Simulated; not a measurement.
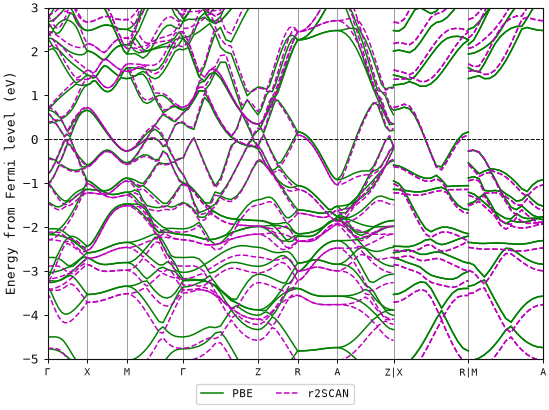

Band structures of Nb3B2, space group P4/mbm (No. 127), 10 atoms in the cell, by two methods on the same cell. Each is counted from its own Fermi level.

Question: How do the methods compare?

Answer: Both give a metal. The 10 bands that come within 1 eV of the Fermi level differ by 0.09 eV on average and by 0.28 eV at most (at A).

Settings. PBE: DFT PBE, scalar-relativistic, plane waves, PAW, no spin polarisation, 6×6×12 k mesh, 420 eV cutoff, Gaussian smearing of 0.1 eV. r2SCAN: DFT r2SCAN, scalar-relativistic, plane waves, PAW, no spin polarisation, 6×6×12 k mesh, 500 eV cutoff, Gaussian smearing of 0.1 eV.

Of two timed runs behind this (inputs of 10 atoms), the shorter needed 1.8 min of wall time and the longer 2.5 min, on one thread of Intel Xeon 6975P-C (Granite Rapids). The hosts were shared, and the program was a development build.
